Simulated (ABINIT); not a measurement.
System: SiRu.

Input

```
# Pseudopotentials
pp_dirpath "./"
pseudos "Ru.GGA_PBE-JTH.xml, Si.GGA_PBE-JTH.xml"

# Structure
acell 2.91612407 2.91612407 2.91612407 Angstrom
rprim
     1.0000000000     0.0000000000     0.0000000000
     0.0000000000     1.0000000000     0.0000000000
     0.0000000000     0.0000000000     1.0000000000
ntypat 2
znucl 44 14
natom 2
typat 1 2
xcart
    -0.0197188310    -0.0371135110    -0.0219030079
     1.4469428539     1.4951522170     1.4864679996 Angstrom
chkprim 0
chksymtnons 0
tolsym 1.0e-6

# Plane-wave basis
ecut 15.0
pawecutdg 30.0

# k points
kptopt 1
ngkpt 9 9 9
nshiftk 1
shiftk 0.0 0.0 0.0

# Exchange and correlation
ixc 11

# Bands and occupations
nband 14
occopt 3
tsmear 0.05 eV

# SCF cycle
nstep 100
tolvrs 1.0e-9

# Output
iomode 3
prtwf 0
prteig 0
prtebands 0
enunit 2
prtden 1
prtvha 1
prtvclmb 1
prtpot 1
```

Command:

```sh
abinit run.abi > log 2>&1
```

Below, planes, directions and counts refer to the standardised cell (a = 2.92 Å, b = 2.92 Å, c = 2.92 Å, α = 90.00°, β = 90.00°, γ = 90.00°).

Space group P1; a cell that goes back to a database of computed crystals (as listed there, or changed since), not necessarily the ambient phase; not relaxed (largest force 0.5 eV/Å); computed pressure about 6 GPa in this cell.

These are results of Kohn-Sham DFT of a periodic cell, PBE, JTH PAW PBE v2.0 in ABINIT 10.8.3, not measurements.

> Predict the valence pseudo-density between the atoms.

Si–Ru (2.52 Å): the density is about 0.46 e/Å³ at the midpoint.

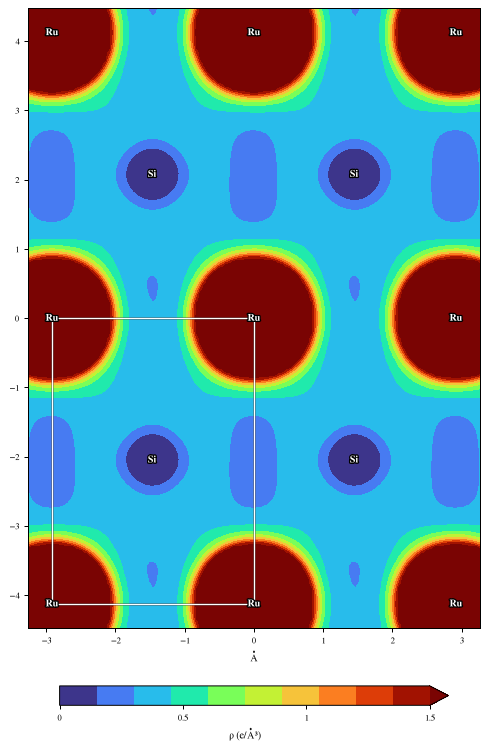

Computed valence pseudo-density on the (101) plane of the standardised cell. 

Cost: the PBE single point behind this (2 atoms in its input) took 85 s of wall time on one thread of Intel Xeon 6975P-C (Granite Rapids). The host was shared with other jobs, which can slow a run.
